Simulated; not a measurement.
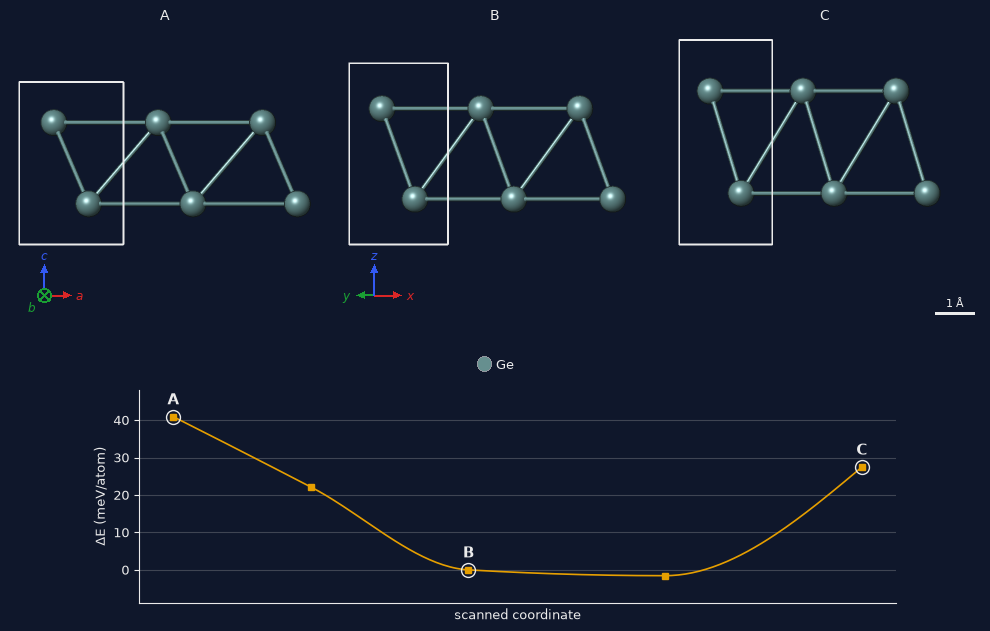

Frames of a one-coordinate scan of solid Ge (Cmcm). x, y and z are the Cartesian axes of the input. The picture is a ball-and-stick view of the cell of the calculation, repeated 3 × 3 × 1 with one cell outlined, seen along the b axis.

Level of theory: DFT LDA, scalar-relativistic, plane waves, PAW. Set-up: plane-wave cutoff 420 eV; k-point mesh 20 × 20 × 12; occupations gaussian; smearing width 0.15 eV; no spin polarisation. Energies (free energies at the smearing named) are counted from the cell as listed in its source, which wasn't relaxed.

Q: Which coordinate changes from frame to frame?

A: The ratio of the cell's length along z to its lengths across, counted as 1 for the reference, is changed at fixed volume (a c/a path), with the atoms kept at their fractional coordinates. In the frames the relative ratio is 0.85 (A), 1.00 (B), 1.20 (C). The lowest computed point lies at the relative ratio 1.10 (−1.6 meV/atom). The end points stand at 40.9 meV/atom (0.85) and 27.5 meV/atom (1.20). The unrelaxed reference is under a pressure of −1.3 GPa. The distortion keeps the space group Cmcm. At the relative ratio 1.20 the cell of the drawing goes a 2.991 → 2.815 Å, b 2.991 → 2.815 Å, c 4.728 → 5.339 Å.

Time and hardware: 5 of the runs behind this (LDA single point; inputs of 2 atoms) needed 20 s of wall time each, on one thread (processor not recorded). Launch command: `dft run input.yaml --threads 1 --pin off --max-ram 1228MiB --backend cpu --events-out ev --progress --plain --runs-dir out`. The program was a development build.
